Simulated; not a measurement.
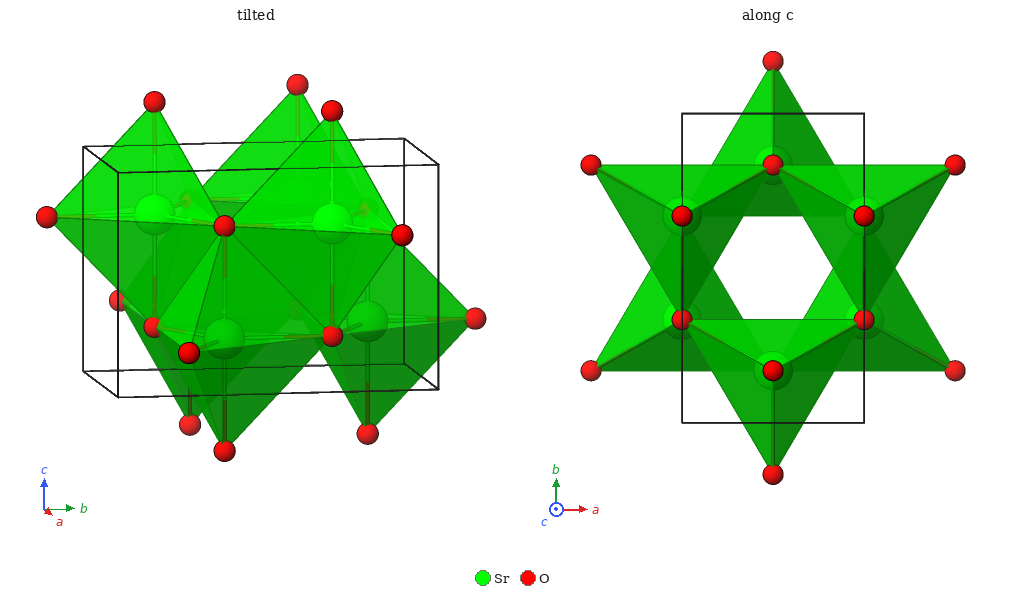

The image is a polyhedral drawing of a crystal, viewed slightly off an axis and along the c axis. Lines trace the edges of the conventional unit cell. A few atoms beyond the faces are included.

SrO, space group Cmcm (No. 63), a = 4.352 Å, b = 7.396 Å, c = 5.144 Å, α = 90.00°, β = 90.00°, γ = 90.00°. The structure comes from a structure listed in the Materials Project. The cell was then strained or its atoms displaced on purpose. The program was used for an electronic-structure calculation on it.

This one geometry was computed with an electronic-structure code (DFT, plane waves, PAW) at three levels of theory: r2SCAN, HSE06 and PBE. It was relaxed with r2SCAN and then strained.

Question: Which level gives the highest pressure at this volume, and what does that say about its equilibrium volume?

Answer: Highest: PBE (-0.1 GPa), which points to the largest equilibrium volume. Lowest, with the smallest volume: r2SCAN (-1.3 GPa) and HSE06 (-1.6 GPa). Levels within 0.5 GPa of each other can't be told apart.

Question: How does the band gap change with the level of theory?

Answer: PBE: a gap of 2.57 eV, direct; r2SCAN: a gap of 2.94 eV, direct; HSE06: a gap of 3.91 eV, direct.

Question: Collect the results in a table.

Answer:
| level | cutoff (eV) | k-mesh of the run's cell | gap (eV) | pressure (GPa) |
| --- | --- | --- | --- | --- |
| r2SCAN | 500 | 12×12×6 | 2.94 | -1.3 |
| HSE06 | 420 | 6×6×4 | 3.91 | -1.6 |
| PBE | 420 | 12×12×6 | 2.57 | -0.1 |

Gaps are taken on the k-mesh or band path of each run.

Wall times with 4 atoms in the input: PBE single point, 4.8 s; r2SCAN single point, 13 s; HSE06 single point, 49 s. They ran on 4 threads of Arm Neoverse V2. Launch command: `dft run input.yaml --threads 4 --pin off --max-ram 4608MiB --backend cpu --events-out ev --progress --plain --runs-dir out`. This isn't a like-for-like benchmark. The hosts were shared with other jobs. The program was a development build.
